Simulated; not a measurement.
# NaCuO2: single-point calculation (part 1 of 3)

- system: NaCuO2 (C2/m, 8 atoms in the cell)
- method: DFT PBE+U, scalar-relativistic, plane waves, PAW, Ueff = 3 eV on Cu atom 2 d; Ueff = 3 eV on Cu atom 6 d, spin-polarised

The structure derives from an entry of the Crystallography Open Database. It belongs to a series of runs on one base structure; here: random orbitals: random, high filling. Figures and captions count atoms from 1; the log counts them from 0 in places.

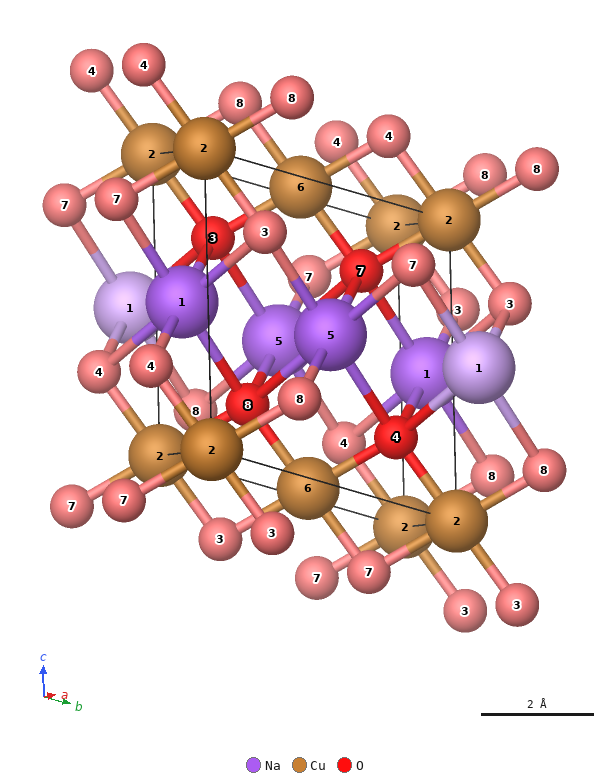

**Figure 1.** The structure (ball-and-stick view of the reduced cell, seen at an oblique angle; neighbours outside the cell are drawn fainter; atoms are numbered from 1 in the order of the input).

The input
```yaml
crystal:
  lattice:
    - [3.1770266, -1.37399952, 0.0]
    - [0.05543283, 1.37399952, 5.24582532]
    - [-6.24318754, 0.0, 10.49165064]
  atoms:
    - { symbol: Na, position: [0.5, 0.5, 0.0] }
    - { symbol: Cu, position: [0.0, 0.0, 0.0], spin: 2.0 }
    - { symbol: O, position: [0.655, 0.655, 0.7875] }
    - { symbol: O, position: [0.345, 0.345, 0.2125] }
    - { symbol: Na, position: [0.5, 0.5, 0.5] }
    - { symbol: Cu, position: [0.0, 0.0, 0.5], spin: -2.0 }
    - { symbol: O, position: [0.655, 0.655, 0.2875] }
    - { symbol: O, position: [0.345, 0.345, 0.7125] }
basis:
  ecutwfc: 420
  ecutrho_ratio: 4
kpoints:
  mp_grid: { grid: [8, 8, 4] }
hamiltonian:
  xc: pbe
  hubbard:
    sites:
      - { site: 1, l: d, u_eff: 3.0, starting_ns: [{ spin: up, occupation_matrix: s1up }, { spin: down, occupation_matrix: s1down }] }
      - { site: 5, l: d, u_eff: 3.0, starting_ns: [{ spin: up, occupation_matrix: s5up }, { spin: down, occupation_matrix: s5down }] }
    occupation_matrices:
      s1up:
        matrix:
          - [0.97, 0.0, 0.0, 0.0, 0.0]
          - [0.0, 0.97, 0.0, 0.0, 0.0]
          - [0.0, 0.0, 0.97, 0.0, 0.0]
          - [0.0, 0.0, 0.0, 0.97, 0.0]
          - [0.0, 0.0, 0.0, 0.0, 0.97]
      s1down:
        matrix:
          - [0.17596, 0.00463, -0.31745, -0.13191, 0.07512]
          - [0.00463, 0.9449, -0.05814, 0.07762, -0.11744]
          - [-0.31745, -0.05814, 0.69959, 0.13111, -0.24985]
          - [-0.13191, 0.07762, 0.13111, 0.71256, 0.37105]
          - [0.07512, -0.11744, -0.24985, 0.37105, 0.417]
      s5up:
        matrix:
          - [0.17596, 0.00463, -0.31745, -0.13191, 0.07512]
          - [0.00463, 0.9449, -0.05814, 0.07762, -0.11744]
          - [-0.31745, -0.05814, 0.69959, 0.13111, -0.24985]
          - [-0.13191, 0.07762, 0.13111, 0.71256, 0.37105]
          - [0.07512, -0.11744, -0.24985, 0.37105, 0.417]
      s5down:
        matrix:
          - [0.97, 0.0, 0.0, 0.0, 0.0]
          - [0.0, 0.97, 0.0, 0.0, 0.0]
          - [0.0, 0.0, 0.97, 0.0, 0.0]
          - [0.0, 0.0, 0.0, 0.97, 0.0]
          - [0.0, 0.0, 0.0, 0.0, 0.97]
    ns_hold: until_converged
scf:
  occupations: { method: gaussian, width: 0.05 }
  lower_state_search: "off"
  max_iter: 150
output:
  forces: true
  stress: true
  eigenvalues: true
  populations: true
  hubbard: { sites: [{ site: 1, l: d }, { site: 5, l: d }] }
  write_density: true
  write_potential: true
  elf: true
  volumetric_format: npy
magnetization:
  spin_polarized: true
```

Run as:
```bash
dft run input.yaml --threads 4 --pin off --max-ram 6144MiB --backend cpu --events-out ev --progress --plain --runs-dir out
```

The program's output
```
basis.fft_grid_basis auto: the FFT boxes are laid along the combinations [[1, 0, 0], [0, 1, 0], [1, -2, 1]] of the cell's own vectors, 3.461, 5.423 and 5.204 Å long. The dense box has 24×40×36 points. Along the cell's own vectors, as sized, it would have 24×40×90, 2.50 times as many. basis.fft_grid_basis: typed keeps the cell's own vectors: state it where this run's energies or levels are differenced outside the engine with another run's, or held beside a run that keeps those vectors. Those combinations have planes normal to reciprocal vector 3, as the cell's own vectors have. Each planar average written beside output.write_density, output.write_potential has a row for each plane of the box: 36. The volumetric files lie along those combinations, not along the cell's own vectors: a cube or XSF file states them, and fields.json those of NumPy files.
Na: projections on atomic orbitals take those of the free atom [He] 2s2 2p6 3s1, of charge +0.00 (hamiltonian.pseudopotentials.projection_atoms); the dataset's partial waves leave at most 1.8e-8 of an orbital's norm unspanned inside its sphere
Cu: projections on atomic orbitals take those of the free atom [Ne] 3s2 3p6 3d10 4s1, of charge +0.00 (hamiltonian.pseudopotentials.projection_atoms); the dataset's partial waves leave at most 2.0e-6 of an orbital's norm unspanned inside its sphere
O: projections on atomic orbitals take those of the free atom [He] 2s2 2p4, of charge +0.00 (hamiltonian.pseudopotentials.projection_atoms); the dataset's partial waves leave at most 1.9e-8 of an orbital's norm unspanned inside its sphere
Engine: dft, x86_64-unknown-linux-gnu
Pseudopotentials: kind: paw
Pseudopotential: Na, paw, valence charge 9, recommended cutoff 420 eV (normal), Na.paw
Pseudopotential: Cu, paw, valence charge 19, recommended cutoff 420 eV (normal), Cu.paw
Pseudopotential: O, paw, valence charge 6, recommended cutoff 420 eV (normal), O.paw
Functional definition: PBE
  parameter kappa = 0.804
  parameter beta = 0.06672455060314922
  exchange = pbe_x(kappa = kappa, mu = beta*pi^2/3)
  correlation = pbe_c(beta = beta)
Crystal: 8 atoms, lattice volume = 91.597 Å³
Basis set: ecut = 420 eV, 1789 PW (Γ), FFT grids on a1, a2, a1−2a2+a3, exchange–correlation on 48×80×72 points (8 copies of the dense FFT grid, shifted against one another)
Bands: 51, of which v1, the nominal top of the filled ones, is band 40 counted from 1 (39 counted from 0)
Symmetry: 2 space group operations
Space group: P-1 (ITA 2), of the structure as read, at distance tolerance 4.5e-5 Å
Magnetic group: BNS 2.7 (UNI 7), of the structure as read, at distance tolerance 4.5e-5 Å
k-points: 132 of 256
Non-local potential: Na, projectors of the file, l = 0: 3, l = 1: 2, l = 2: 1
Non-local potential: Cu, projectors of the file, l = 0: 3, l = 1: 2, l = 2: 3, l = 3: 1
Non-local potential: O, projectors of the file, l = 0: 2, l = 1: 2, l = 2: 1
PAW form: soft (Blöchl's): semilocal exchange-correlation on the pseudo side does not see the compensation charge
PAW one-centre angular grid: Na, 110 points (default); XC on 64 Gauss nodes
PAW one-centre angular grid: Cu, 590 points (default); XC on 64 Gauss nodes
PAW one-centre angular grid: O, 110 points (default); XC on 64 Gauss nodes
Initial density: superposition of atomic densities (chi_scale 0.1, normalization cell, long waves kept (reshape's long-wave potential 0.04 eV rms))
Starting moments: Σ|m| = 4 μB on 2 of 8 sites
Starting magnetic order: antiferromagnet; a translation exchanges its spin sublattices: spin-degenerate at every k-point
Initial wavefunctions: pseudopotential atomic-orbital guess
Functional: x = pbe(κ = 0.804, μ = 0.2195149727645171), c = pbe(β = 0.06672455060314922)
```

The run behind this (8 atoms in its input) took 26 s of wall time on 4 threads of Intel Xeon Platinum 8488C (Sapphire Rapids), with a peak memory of 1.3 GiB. The host was shared, so the time is rough. The program was a development build.
